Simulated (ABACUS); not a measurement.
## A series of single points on H

System: H (I4/mmm, 2 atoms in the cell).
Method: Kohn-Sham DFT of a periodic cell, PBE, PseudoDojo NC SR 0.4.1 PBE standard, no spin polarisation (ABACUS 3.10.1).

The 7 runs differ only in the geometry, by an even scaling of the cell at fixed fractional positions. The structure derives from a Materials Project entry.

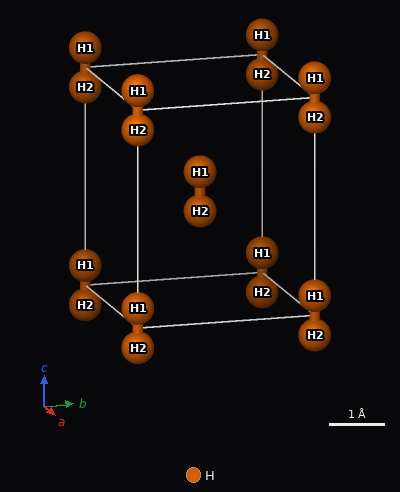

Figure 1. The structure of run 4 (ball-and-stick view of the cell 2 times as large as that of the calculation, set on its symmetry axes, seen slightly off an axis; atoms are numbered from 1 in the order of the input).

## Input file of run 4
```
INPUT_PARAMETERS
suffix              H
calculation         scf
basis_type          pw
pseudo_dir          ./
symmetry            1
dft_functional      pbe
ecutwfc             73
pseudo_rcut         10
nspin               1
nbands              5
ks_solver           dav
smearing_method     fd
smearing_sigma      0.00367493
scf_thr             1e-08
scf_nmax            100
mixing_type         broyden
mixing_beta         0.7
cal_force           1
cal_stress          1
kpar                4
```

## File STRU of run 4
```
ATOMIC_SPECIES
H 1.0080 H.upf

LATTICE_CONSTANT
1.8897261246

LATTICE_VECTORS
-1.6915344700 1.6915344700 2.0584739900
1.6915344700 -1.6915344700 2.0584739900
1.6915344700 1.6915344700 -2.0584739900

ATOMIC_POSITIONS
Direct

H
0.0
2
0.0901377100 0.0901377100 0.0000000000 1 1 1
0.9098622900 0.9098622900 0.0000000000 1 1 1
```

## File KPT of run 4
```
K_POINTS
0
Gamma
11 11 11 0 0 0
```

Command:
```bash
OMP_NUM_THREADS=1 mpirun -np 4 abacus > log
```

Run 2 differs from it as follows:
```diff
--1.6915344700 1.6915344700 2.0584739900
-1.6915344700 -1.6915344700 2.0584739900
-1.6915344700 1.6915344700 -2.0584739900
+-1.6686730936 1.6686730936 2.0306533635
+1.6686730936 -1.6686730936 2.0306533635
+1.6686730936 1.6686730936 -2.0306533635
```

## Results, with one run withheld

| run | volume per atom (Å³) | free energy per atom, from the lowest run given (meV) | pressure (GPa) | gap on the mesh (eV) |
| --- | --- | --- | --- | --- |
| 1 | 11.073 | 7.13 | 1.88 | 9.12 |
| 2 | 11.309 | ? | ? | ? |
| 3 | 11.544 | 2.70 | 1.09 | 9.08 |
| 4 | 11.780 | 1.31 | 0.74 | 9.06 |
| 5 | 12.015 | 0.42 | 0.41 | 9.03 |
| 6 | 12.251 | 0.00 | 0.11 | 9.01 |
| 7 | 12.487 | 0.01 | −0.18 | 8.99 |

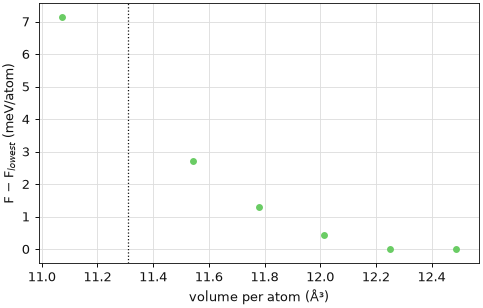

Figure 2. Free energy per atom of the runs given; the dotted line marks run 2.

Fit the runs given and predict run 2.

A cubic polynomial in V^(−2/3) (the Birch–Murnaghan form), fitted to the 6 runs given, misses them by under 0.01 meV per atom. With x = V^(−2/3) − 0.19247 Å⁻², it reads F = 1.0243 + 391.9 x + 35131 x² − 1.2275e+05 x³ (meV per atom). At run 2 it gives 4.62 meV per atom, and the run itself gives 4.62. The slope of the fit gives a pressure −dF/dV of 1.50 GPa there, and the run prints 1.47 GPa. The fit has its minimum at 12.362 Å³ per atom, where V d²F/dV² gives 15 GPa. Cell shape and fractional positions are held, so this is the stiffness under even scaling; the relaxed bulk modulus wasn't computed. The gap on the mesh goes, without turning, from 9.12 eV in run 1 to 8.99 eV in run 7; run 2 has 9.10 eV. These are gaps of this functional on this mesh, which can miss the band edges; they aren't the measured gap.

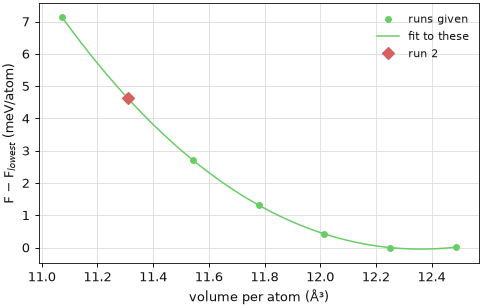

Figure 3. The fit and the withheld run.

## Some lines of the output (run 2)
```
[...]
                          Volume (Bohr^3) = 152.628
                             Volume (A^3) = 22.6171
 E_Fermi        -0.4005699171        -5.4500333193
 E_Fermi        -0.3063937550        -4.1687008990
 E_Fermi        -0.2761789370        -3.7576072111
 E_Fermi        -0.2769702879        -3.7683740915
 E_KS(sigma->0) -2.3332579431        -31.7456029303
 E_Fermi        -0.2760276448        -3.7555487748
 final etot is -31.74560293 eV
 EFERMI = -3.7555487748 eV
 TOTAL-PRESSURE: 14.684252 KBAR
 !FINAL_ETOT_IS -31.7456029303481557 eV
```

Run times: 7 timed runs behind this (PBE equation of state; inputs of 2 atoms) took 2 to 5.7 s of wall time each (median 4.9 s), on 4 MPI ranks of Intel Xeon Platinum 8488C (Sapphire Rapids). The hosts were shared, so the times are rough.
